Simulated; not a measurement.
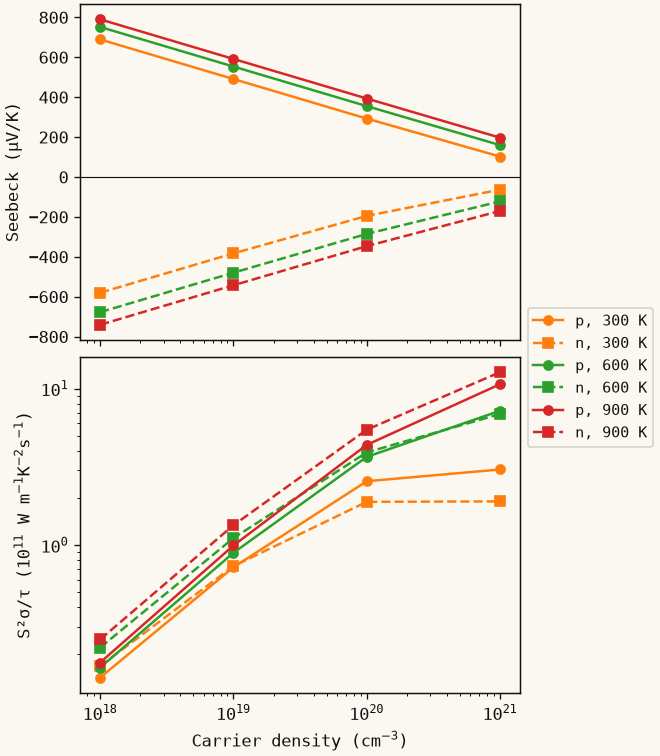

Seebeck coefficient and power factor over the relaxation time against doping (rigid bands, constant relaxation time, mean of three directions).

This input was run:

```
crystal:
  lattice:
    - [2.494224071, 0.001536937, -0.2228945606]
    - [-1.2384763368, 2.1650289398, 0.2228555957]
    - [-0.934315222, -0.9056238666, 3.5529683517]
  atoms:
    - { symbol: B, position: [0.9908805793, 0.9913440608, -0.0063894388] }
    - { symbol: "N", position: [0.6572684207, 0.3245399392, 0.9931944388] }
basis:
  ecutwfc: 420
kpoints:
  mp_grid: { grid: [12, 12, 12] }
hamiltonian:
  xc: pbesol
scf:
  occupations: { method: gaussian, width: 0.02 }
output:
  eigenvalues: true
  states_by_energy: {}
checkpoint:
  read: start.run
  write: ck
  compress: false
  write_wavefunctions: false
  write_every: 100000
```

Launched with:
```bash
dft run input.yaml --threads 1 --pin off --max-ram 3072MiB --backend cpu --events-out ev --progress --plain --runs-dir out
```

What are the Seebeck coefficients at 300 K and 10¹⁹ cm⁻³, and what do they say about the bands?

At 300 K and 10¹⁹ cm⁻³ the Seebeck coefficient is 491 μV/K for holes and −382 μV/K for electrons; the larger size for holes shows the larger density-of-states mass of the valence band.

Which case has the largest power factor over τ?

The largest power factor over τ is for n type at 10²¹ cm⁻³ and 900 K, about 13 × 10¹¹ W m⁻¹ K⁻² s⁻¹.

How does the Seebeck coefficient move with doping and temperature?

At 300 K it goes from 689 to 102 μV/K for holes and from −580 to −63 μV/K for electrons between 10¹⁸ cm⁻³ and 10²¹ cm⁻³, so its size falls as carriers are added. At 10¹⁹ cm⁻³ the hole value goes from 491 to 592 μV/K on heating to 900 K.

The bands are interpolated from a finite k mesh, so the values are approximate.

The calculation behind this (2 atoms in its input, 2 SCF iterations) needed 4.9 min of wall time on one thread of Intel Xeon 6975P-C (Granite Rapids), with a peak memory of 0.79 GiB. The host was shared, and the program was a development build.
